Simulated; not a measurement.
Structure data:

```
CELL_PARAMETERS angstrom
3.88616 0.00000 0.00000
-1.94308 3.36552 0.00000
0.00000 0.00000 5.93352
ATOMIC_POSITIONS crystal
Sn 0.00000 0.00000 0.00000
S 0.66667 0.33333 0.26390
S 0.33333 0.66667 0.73610
```

What would a drawing of this structure show?

The solid is SnS$_{2}$. The symmetry is that of P-3m1 (No. 164), on a primitive hexagonal lattice. Its structure type: cadmium iodide (CdI₂, 1T) type. One cell contains 1 Sn, 2 S, 3 atoms in all. Sn is linked to six S in an octahedral arrangement at 2.74 Å. The coordination shell of S holds three Sn in a trigonal pyramidal arrangement at 2.74 Å. The bonds build SnS2 layers parallel to (001).

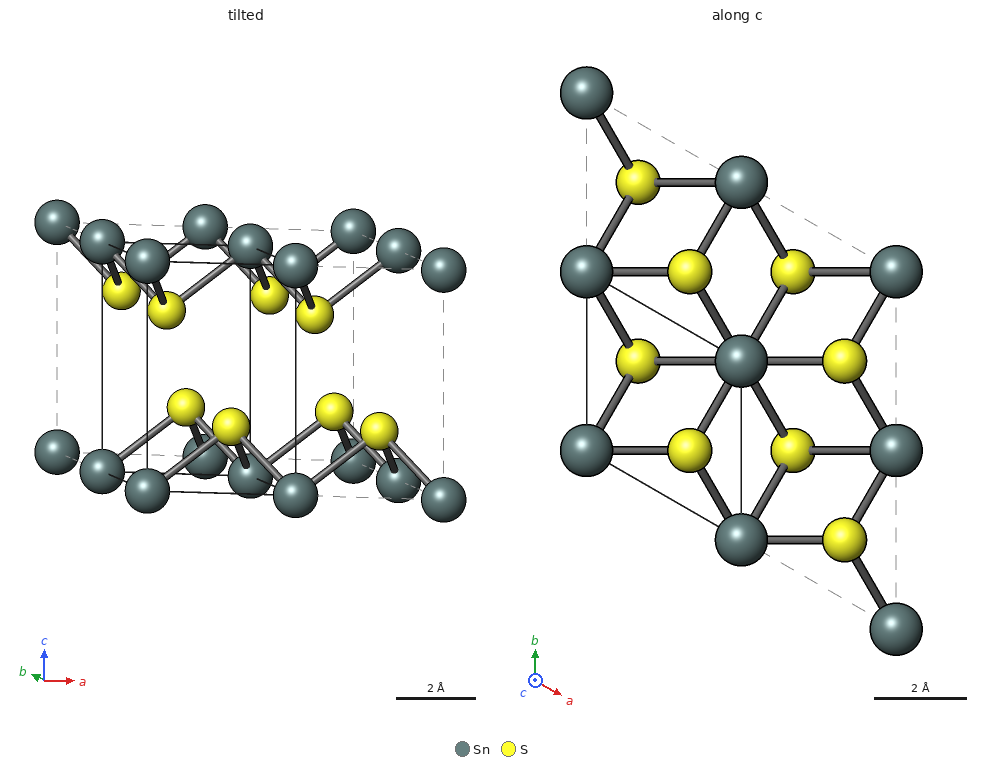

Shown here is a ball-and-stick view of the crystal, taken slightly off an axis and along the c axis. The drawing covers 2×2×1 cells, and the solid lines enclose one conventional unit cell.

The initial geometry was a measured structure from the Crystallography Open Database. The cell was then strained or its atoms displaced on purpose. It was run through an electronic-structure code as a DFT input.

At this level of theory the cell isn't at rest (stretched, at -9 GPa and force components up to 1.5 eV/Å), so its distances can differ from those at equilibrium, the more so the softer the solid.

Time and hardware: the r2SCAN single point behind this (3 atoms in its input) took 39 s of wall time on one thread of AMD EPYC 7R43 (Zen 3), with a peak memory of 0.65 GiB. Command: `dft run input.yaml --threads 1 --pin off --max-ram 2560MiB --backend cpu --events-out ev --progress --plain --runs-dir out`. The host was shared, and the program was a development build.
